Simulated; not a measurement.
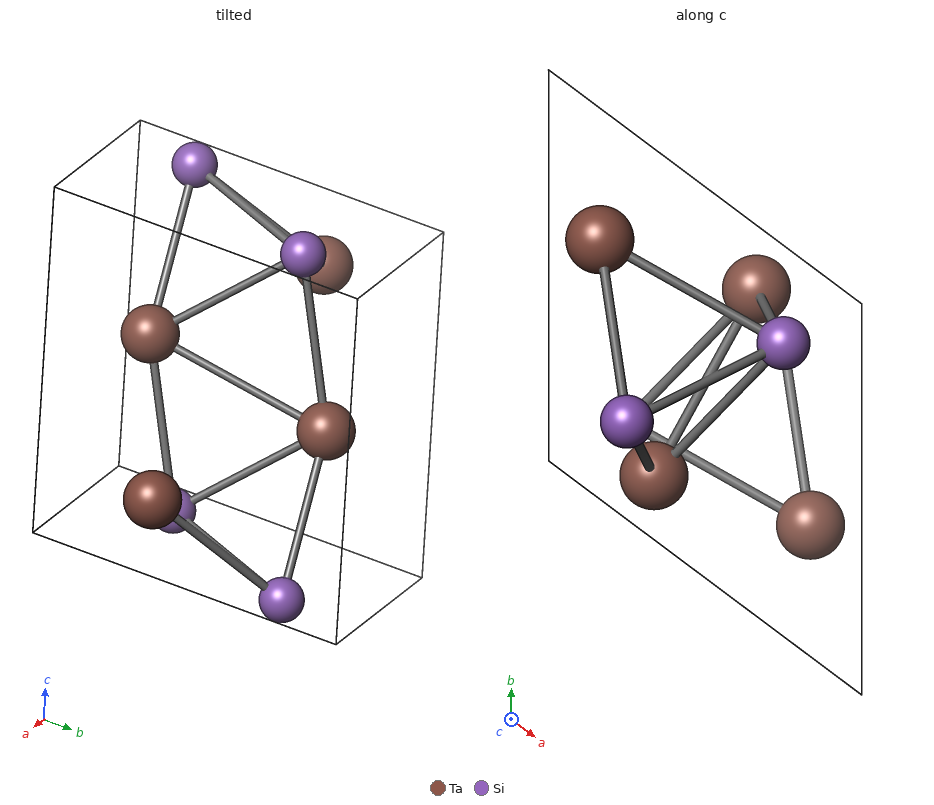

An orthographic ball-and-stick view of the structure, slightly off an axis and along the c axis. The parallelepiped is the simulation cell.

Full input:
```yaml
crystal:
  lattice:
    - [-3.0841136453, 3.0841136453, 2.5247022095]
    - [3.0841136453, -3.0841136453, 2.5247022095]
    - [3.0841136453, 3.0841136453, -2.5247022095]
  atoms:
    - { symbol: Ta, position: [0.6635845216, 0.8364154784, 0.5] }
    - { symbol: Ta, position: [0.8364154784, 0.3364154784, 0.1728309568] }
    - { symbol: Ta, position: [0.3364154784, 0.1635845216, 0.5] }
    - { symbol: Ta, position: [0.1635845216, 0.6635845216, 0.8271690432] }
    - { symbol: Si, position: [0.25, 0.25, 0.0] }
    - { symbol: Si, position: [0.75, 0.75, 0.0] }
basis:
  ecutwfc: 500
kpoints:
  mp_grid: { grid: [10, 10, 10] }
  band_path:
    path:
      - [[0.0, 0.0, 0.0], [0.0, 0.0, 0.5], [-0.5, 0.5, 0.5], [0.0, 0.0, 0.0], [0.4175327, 0.4175327, -0.4175327]]
      - [[-0.4175327, 0.5824673, 0.4175327], [-0.5, 0.5, 0.5]]
      - [[0.0, 0.0, 0.5], [0.25, 0.25, 0.25], [0.0, 0.5, 0.0], [0.0, 0.0, 0.0]]
    npoints: 14
hamiltonian:
  xc: r2scan
scf:
  occupations: { method: gaussian, width: 0.1 }
  n_extra_bands: 15
output:
  forces: true
  stress: true
  eigenvalues: true
  populations: true
  dos: { projected: true, de: 0.02, nscf_kmesh: { grid: [15, 15, 15] } }
  bader: true
```
Run as:
```sh
dft run input.yaml --threads 1 --pin off --max-ram 2560MiB --backend cpu --events-out ev --progress --plain --runs-dir out
```

Results below were computed with DFT r2SCAN, scalar-relativistic, plane waves, PAW; the settings were a cutoff energy of 500 eV, k-point mesh 10×10×10, Gaussian smearing of 0.1 eV, no spin polarisation.

> What is the band gap, if any?

A metal: bands cross the Fermi level.

> Which way would the volume go on relaxing?

The computed pressure is 0.0 GPa, close to zero.

Origin of the cell: a structure listed in the Materials Project. Earlier steps of the study may have refined or changed the cell and positions. It went into a calculation with the program.

Run time: a run of the r2SCAN single point behind this (6 atoms in its input) needed 3.6 min of wall time on one thread of Intel Xeon Platinum 8259CL (Skylake/Cascade Lake), with a peak memory of 1.3 GiB. The host was shared, and the program was a development build.
